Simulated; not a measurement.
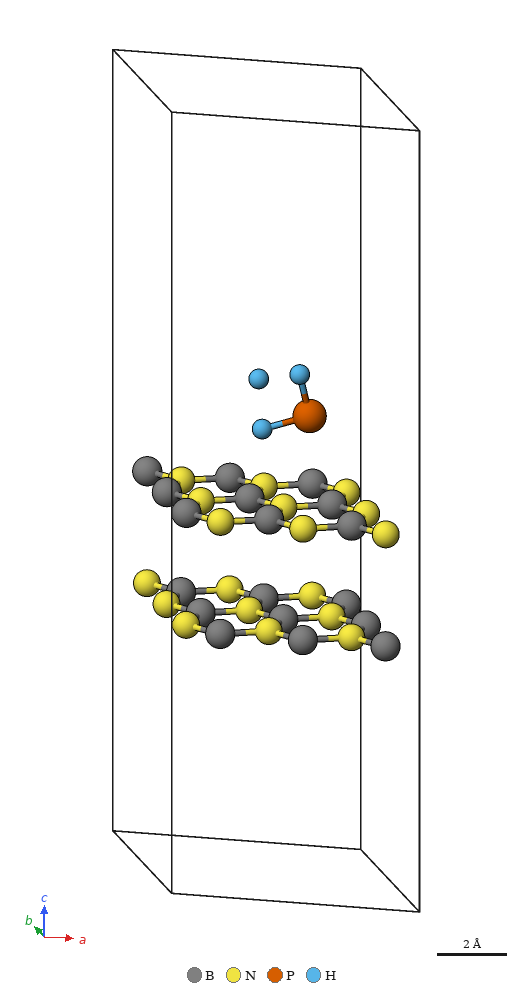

The figure gives a ball-and-stick picture of the atoms, viewed from the side at a slight tilt. The simulation cell is outlined; an atom on or near a face, edge or corner is repeated at each equivalent position.

B$_{18}$PH$_{3}$N$_{18}$, a = 7.52 Å, b = 7.52 Å, c = 23.41 Å, α = 90.00°, β = 90.00°, γ = 120.00°.

The numbers come from DFT PBE+D3(BJ), scalar-relativistic, plane waves, PAW, using a plane-wave cutoff of 420 eV, a 3×3×1 mesh of k-points, Gaussian smearing of 0.05 eV, no spin polarisation.

Metal or not?

An insulator at this level, with a gap of 4.56 eV on the k-mesh (the true edges may lie between mesh points, so the gap can be somewhat smaller).

The cell started as a structure based on an entry of the Crystallography Open Database, from which, or from its relaxed cell, a slab was cut and an adsorbate added. The atoms were relaxed in a fixed cell with DFT PBE+D3(BJ), scalar-relativistic, plane waves, PAW, but for 18 held in place.

Run time: the PBE+D3(BJ) relaxation behind this (40 atoms in its input) took 10 min (wall time) on 4 threads of Arm Neoverse V1, with a peak memory of 2.8 GiB. The host was shared, so the time is rough. The program was a development build.
